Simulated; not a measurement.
# Calculations on Si

## 1. Relaxation

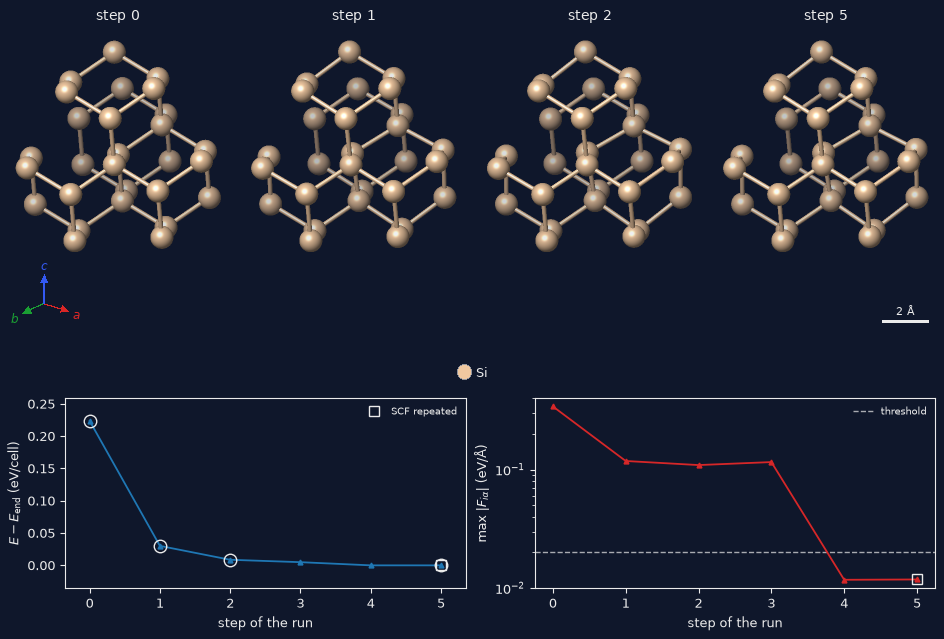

Frames of a relaxation of a defect cell of composition Si (cell charge −2), marked on the history of the run. A ball-and-stick model of the atoms within 5.0 Å of the atom that moves most (axes of the conventional cell (4 times the calculation's cell)), seen from a free direction. Lengths and directions refer to the drawn axes.

Case: Si on a Si site beside a Si vacancy, charge -2, atoms relaxed.

These are results of DFT r2SCAN, scalar-relativistic, plane waves, PAW, not measurements.

Input
```yaml
crystal:
  lattice:
    - [0.0, 5.44370238, -5.44370238]
    - [5.44370238, 5.44370238, 0.0]
    - [5.44370238, 0.0, -5.44370238]
  atoms:
    - { symbol: Si, position: [0.125, 0.125, 0.125] }
    - { symbol: Si, position: [0.125, 0.625, 0.125] }
    - { symbol: Si, position: [0.625, 0.125, 0.125] }
    - { symbol: Si, position: [0.625, 0.625, 0.125] }
    - { symbol: Si, position: [0.125, 0.125, 0.625] }
    - { symbol: Si, position: [0.125, 0.625, 0.625] }
    - { symbol: Si, position: [0.625, 0.125, 0.625] }
    - { symbol: Si, position: [0.625, 0.625, 0.625] }
    - { symbol: Si, position: [0.25, 0.75, 0.25] }
    - { symbol: Si, position: [0.25, 0.25, 0.25] }
    - { symbol: Si, position: [0.75, 0.75, 0.25] }
    - { symbol: Si, position: [0.25, 0.75, 0.75] }
    - { symbol: Si, position: [0.25, 0.25, 0.75] }
    - { symbol: Si, position: [0.75, 0.75, 0.75] }
    - { symbol: Si, position: [0.75, 0.25, 0.75] }
total_charge: -2
basis:
  ecutwfc: 500
  xc_grid: 3
kpoints:
  mp_grid: { grid: [2, 2, 2], shift: [0.0, 0.0, 0.0] }
hamiltonian:
  xc: r2scan
scf:
  occupations: { method: gaussian, width: 0.02 }
output:
  forces: true
  stress: false
  eigenvalues: true
  write_density: true
  write_potential: true
  elf: true
  volumetric_format: npy
relax:
  adjacent_minimum: "off"
  f_tol: 0.02
  max_steps: 60
```

Run as
```bash
dft run input.yaml --threads 8 --pin off --max-ram 20480MiB --backend cpu --events-out ev --progress --plain --runs-dir out
```

Q: Describe the path.

A: After 4 accepted moves (5 points after the start) the energy has fallen by 0.224 eV per cell of the calculation. The largest force component goes from 0.34 to 0.012 eV/Å. 1 step only repeated the SCF at the same geometry. The largest moves, 0.15 Å, are those of Si1, Si3, Si4 and Si7. Si7 goes along [−1 1 1]. The lattice vectors keep their values. Some distances before and after: Si1–Si10 2.357 → 2.390 Å, Si5–Si10 2.357 → 2.379 Å. Among the angles between lasting bonds that change: Si4–Si14–Si7 109.5° → 117.7°, Si13–Si7–Si14 109.5° → 105.0°. From step 0 to 1: Si atoms move most (0.09 Å), energy −0.194 eV per cell of the calculation. From step 1 to 2: Si atoms move most (0.07 Å), energy −21.5 meV per cell of the calculation. From step 2 to 5: Si atoms move most (0.02 Å), energy −8.6 meV per cell of the calculation.

Limits of the set-up: the k-point mesh may be coarse for a cell with partly filled bands; the periodic images lie only 7.7 Å apart, so the values are limited by the cell's size; the cell is charged, on a uniform background, and energies carry no finite-size correction.

## 2. Relaxation

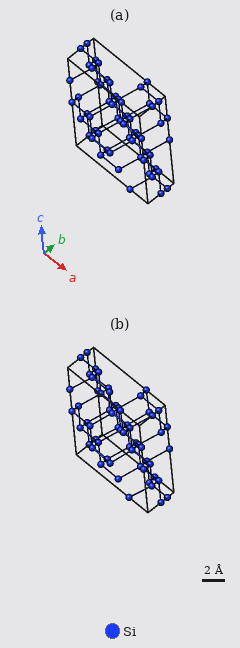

The structure of a defect cell of composition Si before (top) and after (bottom) a relaxation, at one scale.

Style: ball-and-stick. Shown: the cell of the calculation, slightly off an axis.

Case: Si on a Si site beside a Si vacancy, charge +0, atoms relaxed.

The calculation used an electronic-structure code, DFT PBEsol, scalar-relativistic, plane waves, PAW. Set-up: plane-wave cutoff 420 eV; k-point mesh 2 × 2 × 2; occupations gaussian; smearing width 0.02 eV; mesh shifted by (0.5, 0.5, 0.5); no spin polarisation; atoms relaxed in a fixed cell; force threshold 0.02 eV/Å; at most 60 steps.

Describe what moved and what it gained.

The largest moves, 0.14 Å, are those of Si atoms. The cell doesn't change. Among the contacts that change: Si–Si 2.353 → 2.379 Å. Among the angles between lasting bonds that change: Si–Si–Si 109.5° → 112.5°, Si–Si–Si 109.5° → 106.7°. The energy falls by 95.0 meV per cell of the calculation in 2 geometry steps. Largest force component: 0.13 eV/Å at the start, 0.014 eV/Å at the end.

## 3. Path

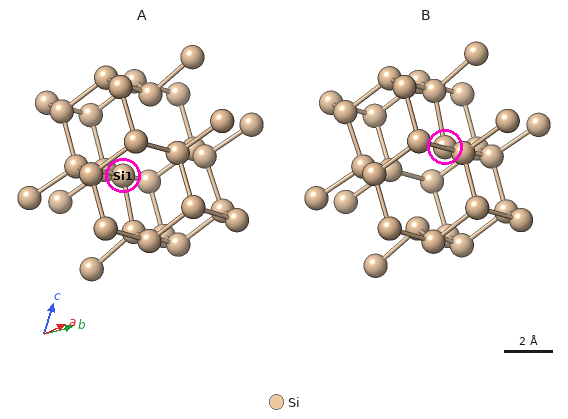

The two relaxed end points of a path for a defect cell of composition Si (cell charge −2) (15 atoms in the cell). The picture is a ball-and-stick view of the atoms within 5.2 Å of the middle of the path, seen from a free direction. The moving atom is ringed, with any periodic copies. Bonds to atoms that aren't drawn are left out.

Level of theory: DFT PBE, scalar-relativistic, plane waves, PAW.

The input:
```yaml
crystal:
  lattice:
    - [0.0, 5.4700937627, -5.4700937627]
    - [5.4700937627, 5.4700937627, 0.0]
    - [5.4700937627, 0.0, -5.4700937627]
  atoms:
    - { symbol: Si, position: [0.1336306941, 0.1336306941, 0.1336306941] }
    - { symbol: Si, position: [0.1336306941, 0.5991079177, 0.1336306941] }
    - { symbol: Si, position: [0.5991079177, 0.1336306941, 0.1336306941] }
    - { symbol: Si, position: [0.6248383088, 0.6248383088, 0.1254850735] }
    - { symbol: Si, position: [0.1336306941, 0.1336306941, 0.5991079177] }
    - { symbol: Si, position: [0.1254850735, 0.6248383088, 0.6248383088] }
    - { symbol: Si, position: [0.6248383088, 0.1254850735, 0.6248383088] }
    - { symbol: Si, position: [0.6248383088, 0.6248383088, 0.6248383088] }
    - { symbol: Si, position: [0.2461747202, 0.7538252798, 0.2461747202] }
    - { symbol: Si, position: [0.7538252798, 0.7538252798, 0.2461747202] }
    - { symbol: Si, position: [0.7538252798, 0.2461747202, 0.2461747202] }
    - { symbol: Si, position: [0.2461747202, 0.7538252798, 0.7538252798] }
    - { symbol: Si, position: [0.2461747202, 0.2461747202, 0.7538252798] }
    - { symbol: Si, position: [0.75, 0.75, 0.75] }
    - { symbol: Si, position: [0.7538252798, 0.2461747202, 0.7538252798] }
total_charge: -2
basis:
  ecutwfc: 420
  xc_grid: 2
kpoints:
  mp_grid: { grid: [2, 2, 2], shift: [0.0, 0.0, 0.0] }
hamiltonian:
  xc: pbe
scf:
  occupations: { method: gaussian, width: 0.02 }
output:
  forces: true
neb:
  images: 3
  f_tol: 0.05
  max_iterations: 70
  order_check: false
  final_atoms:
    - { symbol: Si, position: [0.2413693127, 0.2413693127, 0.2413693127] }
    - { symbol: Si, position: [0.1288252778, 0.6211747222, 0.1288252778] }
    - { symbol: Si, position: [0.6211747222, 0.1288252778, 0.1288252778] }
    - { symbol: Si, position: [0.6211747222, 0.6211747222, 0.1288252778] }
    - { symbol: Si, position: [0.1288252778, 0.1288252778, 0.6211747222] }
    - { symbol: Si, position: [0.1288252778, 0.6211747222, 0.6211747222] }
    - { symbol: Si, position: [0.6211747222, 0.1288252778, 0.6211747222] }
    - { symbol: Si, position: [0.625, 0.625, 0.625] }
    - { symbol: Si, position: [0.2413693127, 0.775892062, 0.2413693127] }
    - { symbol: Si, position: [0.7501616906, 0.7501616906, 0.2495149282] }
    - { symbol: Si, position: [0.775892062, 0.2413693127, 0.2413693127] }
    - { symbol: Si, position: [0.2495149282, 0.7501616906, 0.7501616906] }
    - { symbol: Si, position: [0.2413693127, 0.2413693127, 0.775892062] }
    - { symbol: Si, position: [0.7501616906, 0.7501616906, 0.7501616906] }
    - { symbol: Si, position: [0.7501616906, 0.2495149282, 0.7501616906] }
```

Launched with:
```bash
dft run input.yaml --threads 8 --pin off --max-ram 20480MiB --backend cpu --events-out ev --progress --plain --runs-dir out
```

> What barrier does the band find between them, and by what path?

The two ends have the same energy, and the highest point, image 2, lies 0.49 eV above the start. A Si atom travels furthest, 2.04 Å from end to end, along [1 1 1], on a straight line. At the highest image its nearest neighbour (Si) is 2.88 Å away, against 2.41 Å at the start. Breaking: 3 Si–Si (2.41 → 3.60 Å). Forming: 3 Si–Si (3.60 → 2.41 Å). The band converged in 3 iterations. The largest component of the band force went from 0.34 to 0.037 eV/Å. The climbing image converged on the top of the path. Its curvatures weren't checked.

Energies of the converged images:

| image | path (Å) | E (eV) |
| --- | --- | --- |
| 0 | 0.00 | 0.000 |
| 1 | 0.52 | 0.188 |
| 2 | 1.03 | 0.489 |
| 3 | 1.55 | 0.188 |
| 4 | 2.07 | 0.000 |

The geometry at the top of the path:

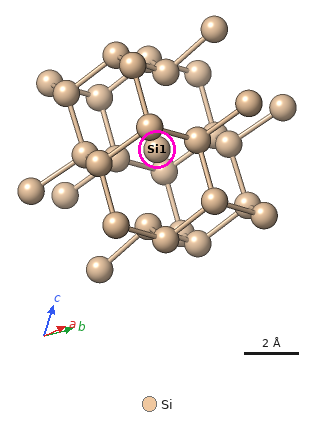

Limits of the set-up: the k-point mesh may be coarse for a cell with partly filled bands; the periodic images lie only 7.7 Å apart, so the values are limited by the cell's size; the cell is charged, on a uniform background, and energies carry no finite-size correction.

The run took 54 s on 8 threads of Intel(R) Xeon(R) Processor @ 2.50GHz (Skylake/Cascade Lake), with other jobs on the host, peak memory 1.5 GiB.
